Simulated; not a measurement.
## Two runs on Al7P8

System: Al7P8 (defect cell, 15 atoms in the cell, total charge −3).
Method of the first run: DFT PBE, scalar-relativistic, plane waves, PAW, PAW set soft_1, no spin polarisation.

The structure derives from an entry of the Crystallography Open Database. Text and figures count atoms from 1; the logs count them from 0 in places.

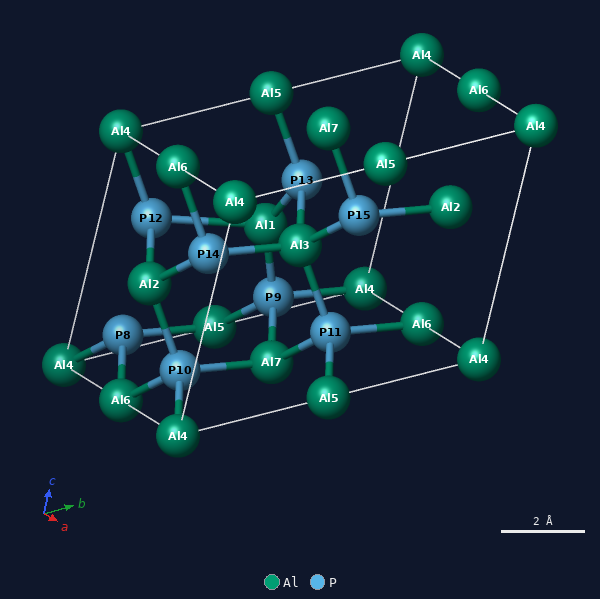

**Figure 1.** The structure (ball-and-stick view of the cell of the calculation, seen slightly off an axis; atoms are numbered from 1 in the order of the input). Near neighbours in the crystal (not all of them lie inside the picture): Al has 4 P at 2.06 to 2.85 Å; P has 3 Al at 2.07 to 2.84 Å; P has 4 Al at 2.06 to 2.85 Å.

## Input file, the first run
```yaml
crystal:
  lattice:
    - [0.0, 5.5065207351, -5.5065207351]
    - [5.5065207351, 5.5065207351, 0.0]
    - [5.5065207351, 0.0, -5.5065207351]
  atoms:
    - { symbol: Al, position: [0.0642063124, 0.5625, 0.4357936876] }
    - { symbol: Al, position: [0.5, 0.0, 0.5] }
    - { symbol: Al, position: [0.5, 0.5, 0.5] }
    - { symbol: Al, position: [0.0, 0.0, 1.0] }
    - { symbol: Al, position: [0.0, 0.5, 1.0] }
    - { symbol: Al, position: [0.5, 0.0, 1.0] }
    - { symbol: Al, position: [0.5, 0.5, 1.0] }
    - { symbol: P, position: [0.125, 0.125, 0.125] }
    - { symbol: P, position: [0.125, 0.625, 0.125] }
    - { symbol: P, position: [0.625, 0.125, 0.125] }
    - { symbol: P, position: [0.625, 0.625, 0.125] }
    - { symbol: P, position: [0.125, 0.125, 0.625] }
    - { symbol: P, position: [0.125, 0.625, 0.625] }
    - { symbol: P, position: [0.625, 0.125, 0.625] }
    - { symbol: P, position: [0.625, 0.625, 0.625] }
total_charge: -3
basis:
  ecutwfc: 420
kpoints:
  mp_grid: { grid: [4, 4, 4] }
hamiltonian:
  xc: pbe
  pseudopotentials: { kind: paw, paw: { folder: soft_1 } }
scf:
  occupations: { method: gaussian, width: 0.05 }
output:
  forces: true
  stress: true
  eigenvalues: true
  write_density: true
  write_potential: true
  elf: true
  volumetric_format: npy
```

Command:
```bash
dft run input.yaml --threads 4 --pin off --max-ram 8192MiB --backend cpu --events-out ev --progress --plain --runs-dir out
```

Hardware: 4 threads of AMD EPYC (Zen 5), 32 GiB of memory available, shared host.

## Output, shortened to warnings, some set-up lines, iterations and results (the first run)
```
Basis set: ecut = 420 eV, 6423 PW (Γ), exchange–correlation on 108×108×108 points (8 copies of the dense FFT grid, shifted against one another)
Symmetry: 1 space group operations
k-points: 36 of 64 (time reversal used)
Initial density: superposition of atomic densities (chi_scale 0.1, normalization cell, long waves kept (reshape's long-wave potential 0.03 eV rms))
[...]
SCF iter   1: F=—  HF=-9798.183565 eV  |F-HF|=—  |Δ(HF+E_count)|=         —  Δρ=3.76e-2  dr2=7.34e0  ethr=3.10e-3  ⟨swp⟩=11.7  Hψ=11315  notcnv=0  defer=29
SCF iter   2: F=—  HF=-9796.633385 eV  |F-HF|=—  |Δ(HF+E_count)|=    1.55e0  Δρ=2.08e-2  dr2=1.86e0  ethr=3.10e-3  ⟨swp⟩=3.1  Hψ=3136  notcnv=0  defer=301
SCF iter   3: F=—  HF=-9796.195852 eV  |F-HF|=—  |Δ(HF+E_count)|=   4.38e-1  Δρ=3.42e-3  dr2=4.85e-2  ethr=2.90e-3  ⟨swp⟩=2.6  Hψ=2502  notcnv=0  defer=301
SCF iter   4: F=—  HF=-9796.200186 eV  |F-HF|=—  |Δ(HF+E_count)|=   4.33e-3  Δρ=1.03e-3  dr2=1.11e-2  ethr=7.58e-5  ⟨swp⟩=3.4  Hψ=3258  notcnv=0  defer=290
SCF iter   5: F=—  HF=-9796.200532 eV  |F-HF|=—  |Δ(HF+E_count)|=   3.46e-4  Δρ=5.89e-4  dr2=2.83e-3  ethr=1.73e-5  ⟨swp⟩=2.1  Hψ=2290  notcnv=0  defer=290
SCF iter   6: F=—  HF=-9796.200603 eV  |F-HF|=—  |Δ(HF+E_count)|=   7.08e-5  Δρ=1.59e-4  dr2=1.84e-4  ethr=4.42e-6  ⟨swp⟩=2.1  Hψ=1997  notcnv=0  defer=290
SCF iter   7: F=—  HF=-9796.200688 eV  |F-HF|=—  |Δ(HF+E_count)|=   8.53e-5  Δρ=5.23e-5  dr2=2.21e-5  ethr=2.87e-7  ⟨swp⟩=2.5  Hψ=2539  notcnv=0  defer=290
SCF iter   8: F=—  HF=-9796.200783 eV  |F-HF|=—  |Δ(HF+E_count)|=   9.50e-5  Δρ=1.35e-5  dr2=1.61e-6  ethr=3.45e-8  ⟨swp⟩=2.1  Hψ=2330  notcnv=0  defer=290
SCF iter   9: F=-9796.200784 eV  HF=-9796.200784 eV  |F-HF|=3.50e-9  |Δ(HF+E_count)|=   3.55e-7  Δρ=3.93e-6  dr2=9.41e-8  ethr=1.56e-10  ⟨swp⟩=25.2  Hψ=19401  notcnv=0
SCF 1 converged in 9 iterations: F = -9796.200784 eV  dr2 = 9.41e-8
SCF converged after 9 iterations
Free energy (F): -9796.200784 eV
Harris-Foulkes:  -9796.200784 eV  (|F-HF|=3.50e-9)
Internal energy: -9796.197587 eV  (E = F + TS)
E sigma→0 (E₀):  -9796.199186 eV
Entropy (-TS):   -0.003197 eV (-0.213 meV/atom)
Fermi energy:    5.685408 eV
--- Per-component energies (eV) ---
  E_band       = 0.491124
  E_kinetic    = 738.734441
  E_local      = -703.414689  (includes V_loc(G=0)·N_el)
  E_nonlocal   = 338.392968
  E_hartree    = 218.807431
  E_xc         = -870.650096
  E_vxc        = -722.277775  (∫ρ·V_xc dr)
  E_paw        = -7754.542128  (= ΣΔE_a)
  E_vpaw       = -88.560012  (= ΣTr[D̂ρ^β])
  E_aug_tail   = -0.000018  (compensation charges beyond the density's cutoff)
  E_ewald      = -1763.525496
  E_smearing   = -0.003197  (= −TS)
  E_closure    = 0.000000  (closes the sum)
  E_deformation_potential = -33.149364  (in the stress; not in F)
  Σ components = -9796.200784   (vs F -9796.200784, Δ=0.00e0)
--- Forces (eV/Å), atoms counted from 1 ---
  atom   1  Al     0.86385625    -4.96511217    -1.68104360
  atom   2  Al     1.46169946    -0.62405546    -0.02862063
  atom   3  Al     0.12803246    -1.11622473    -0.45288351
  atom   4  Al    -0.14283815     1.87162083     0.43428427
  atom   5  Al    -1.45741133    -0.52829296     0.00128227
  atom   6  Al    -0.01749672     0.17947089     1.53107800
  atom   7  Al    -0.46106950     0.37600637     0.15540548
  atom   8  P      0.49432284    -0.29429887    -0.37582152
  atom   9  P     -2.51322544     1.55410910     2.57398174
  atom  10  P     -0.00188588    -0.10641809    -0.07909484
  atom  11  P      0.07943704     0.04413547    -0.04471420
  atom  12  P     -0.10804382     0.46304544     0.50878357
  atom  13  P      2.41072242     1.98002464    -1.80733455
  atom  14  P     -0.27516922     0.40301729    -0.37276391
  atom  15  P     -0.46093426     0.76298223    -0.36255206
  max |Σ_I F_I| component: 1.35e-5 eV/Å
--- Stress (GPa, compression-positive) ---
       -1.393374      -0.175657      -2.908744
       -0.175646      -4.435112      -0.404630
       -2.908737      -0.404619      -1.179475
  P = ⅓ Tr σ = -2.3360 GPa (-23.360 kbar)
```

The second run used a changed input.

## The two runs side by side

| quantity | the first run | the second run |
| --- | --- | --- |
| outcome | converged | converged |
| free energy per atom (eV) | −653.0801 | −653.1413 |
| gap on the mesh (eV) | 0.00 | 0.00 |
| largest force (eV/Å) | 5.313 | 5.545 |
| SCF iterations | 9 | 9 |
| irreducible k-points | 36 | 24 |
| plane waves at Γ | 6423 | 6423 |
| wall time (shared host) | 5.3 s | 3.5 s |

What was changed in the input?

The change (lines with − go, lines with + come):
```diff
-    - { symbol: Al, position: [0.0642063124, 0.5625, 0.4357936876] }
+    - { symbol: Al, position: [0.0, 0.5625, 0.5] }
```

With the same functional and potentials, the second run lies 61.3 meV per atom lower. The largest force goes from 5.313 to 5.545 eV/Å. The number of SCF iterations is the same. The irreducible k-points go from 36 to 24. On the same kind of shared host the second run took about 0.66 times as long.

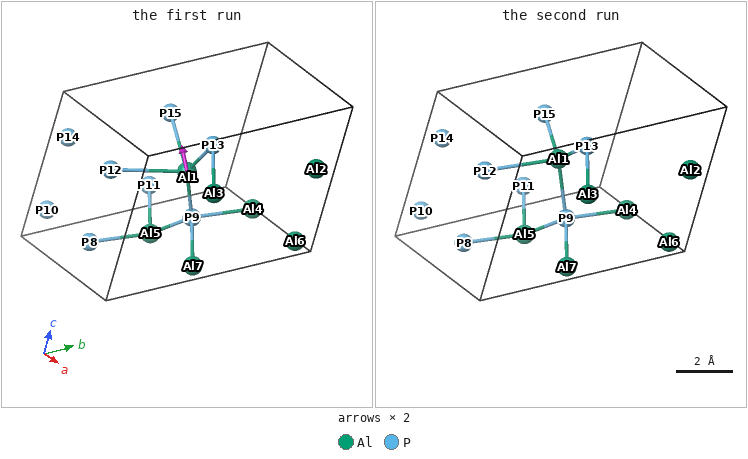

**Figure 2.** The two input geometries at one scale (ball-and-stick view of the cell of the calculation (origin shifted), seen slightly off an axis). The pink arrows on the first give the shifts of the atoms relative to the cell, magnified 2 times. Al1 moves most: 0.50 Å. P stays in place. The cell stays as it was. Among the contacts that change: Al1–P15 2.849 → 2.434 Å, Al1–P9 2.056 → 2.434 Å, Al1–P13 2.068 → 2.007 Å, Al1–P12 2.840 → 2.796 Å.

## Output, shortened to warnings, some set-up lines, iterations and results (the second run)
```
Basis set: ecut = 420 eV, 6423 PW (Γ), exchange–correlation on 108×108×108 points (8 copies of the dense FFT grid, shifted against one another)
Symmetry: 2 space group operations
k-points: 24 of 64 (time reversal used)
Initial density: superposition of atomic densities (chi_scale 0.1, normalization cell, long waves kept (reshape's long-wave potential 0.03 eV rms))
[...]
SCF iter   1: F=—  HF=-9799.040965 eV  |F-HF|=—  |Δ(HF+E_count)|=         —  Δρ=3.73e-2  dr2=7.11e0  ethr=3.10e-3  ⟨swp⟩=12.0  Hψ=7498  notcnv=0  defer=8
SCF iter   2: F=—  HF=-9797.560697 eV  |F-HF|=—  |Δ(HF+E_count)|=    1.48e0  Δρ=2.07e-2  dr2=1.85e0  ethr=3.10e-3  ⟨swp⟩=3.4  Hψ=2114  notcnv=0  defer=191
SCF iter   3: F=—  HF=-9797.114785 eV  |F-HF|=—  |Δ(HF+E_count)|=   4.46e-1  Δρ=3.18e-3  dr2=4.87e-2  ethr=2.88e-3  ⟨swp⟩=2.9  Hψ=1668  notcnv=0  defer=191
SCF iter   4: F=—  HF=-9797.117744 eV  |F-HF|=—  |Δ(HF+E_count)|=   2.96e-3  Δρ=7.39e-4  dr2=2.84e-3  ethr=7.61e-5  ⟨swp⟩=4.3  Hψ=2427  notcnv=0  defer=177
SCF iter   5: F=—  HF=-9797.119405 eV  |F-HF|=—  |Δ(HF+E_count)|=   1.66e-3  Δρ=2.31e-4  dr2=3.35e-4  ethr=4.44e-6  ⟨swp⟩=2.1  Hψ=1548  notcnv=0  defer=177
SCF iter   6: F=—  HF=-9797.119623 eV  |F-HF|=—  |Δ(HF+E_count)|=   2.17e-4  Δρ=6.50e-5  dr2=3.68e-5  ethr=5.24e-7  ⟨swp⟩=2.0  Hψ=1651  notcnv=0  defer=177
SCF iter   7: F=—  HF=-9797.119711 eV  |F-HF|=—  |Δ(HF+E_count)|=   8.83e-5  Δρ=2.67e-5  dr2=5.55e-6  ethr=5.75e-8  ⟨swp⟩=2.0  Hψ=1592  notcnv=0  defer=177
SCF iter   8: F=—  HF=-9797.119711 eV  |F-HF|=—  |Δ(HF+E_count)|=   1.41e-7  Δρ=7.25e-6  dr2=4.14e-7  ethr=8.67e-9  ⟨swp⟩=2.0  Hψ=1552  notcnv=0  defer=177
SCF iter   9: F=-9797.119711 eV  HF=-9797.119711 eV  |F-HF|=1.97e-8  |Δ(HF+E_count)|=   6.52e-8  Δρ=2.32e-6  dr2=3.01e-8  ethr=1.56e-10  ⟨swp⟩=25.6  Hψ=11772  notcnv=0
SCF 1 converged in 9 iterations: F = -9797.119711 eV  dr2 = 3.01e-8
SCF converged after 9 iterations
Free energy (F): -9797.119711 eV
Harris-Foulkes:  -9797.119711 eV  (|F-HF|=1.97e-8)
Internal energy: -9797.117693 eV  (E = F + TS)
E sigma→0 (E₀):  -9797.118702 eV
Entropy (-TS):   -0.002018 eV (-0.135 meV/atom)
Fermi energy:    5.763909 eV
--- Per-component energies (eV) ---
  E_band       = 1.434956
  E_kinetic    = 737.837201
  E_local      = -698.075393  (includes V_loc(G=0)·N_el)
  E_nonlocal   = 337.638067
  E_hartree    = 217.274208
  E_xc         = -870.535962
  E_vxc        = -722.160511  (∫ρ·V_xc dr)
  E_paw        = -7754.315688  (= ΣΔE_a)
  E_vpaw       = -88.354129  (= ΣTr[D̂ρ^β])
  E_aug_tail   = -0.000018  (compensation charges beyond the density's cutoff)
  E_ewald      = -1766.940109
  E_smearing   = -0.002018  (= −TS)
  E_closure    = -0.000000  (closes the sum)
  E_deformation_potential = -33.149364  (in the stress; not in F)
  Σ components = -9797.119711   (vs F -9797.119711, Δ=0.00e0)
--- Forces (eV/Å), atoms counted from 1 ---
  atom   1  Al    -3.65030357    -3.65030357     2.02374785
  atom   2  Al     1.72806974    -0.38596276     0.21394574
  atom   3  Al    -0.26254175    -1.28191795    -0.26846311
  atom   4  Al    -0.38596276     1.72806974     0.21394574
  atom   5  Al    -1.28191795    -0.26254175    -0.26846311
  atom   6  Al     0.08860449     0.08860449     1.56583111
  atom   7  Al    -0.04868795    -0.04868795     0.10524731
  atom   8  P      0.47284639    -0.28902115    -0.35834721
  atom   9  P      0.40485347    -0.01686396    -0.16361362
  atom  10  P     -0.04652923    -0.04652923    -0.07225319
  atom  11  P      0.06744992     0.06744992    -0.04467839
  atom  12  P      0.18870335     0.18870335     0.51748459
  atom  13  P      3.03130807     3.03130807    -2.94242684
  atom  14  P     -0.28902115     0.47284639    -0.35834721
  atom  15  P     -0.01686396     0.40485347    -0.16361362
  max |Σ_I F_I| component: 7.10e-6 eV/Å
--- Stress (GPa, compression-positive) ---
       -3.487388       0.948969      -1.838948
        0.948969      -3.487388      -1.838948
       -1.838955      -1.838955      -2.190035
  P = ⅓ Tr σ = -3.0549 GPa (-30.549 kbar)
```
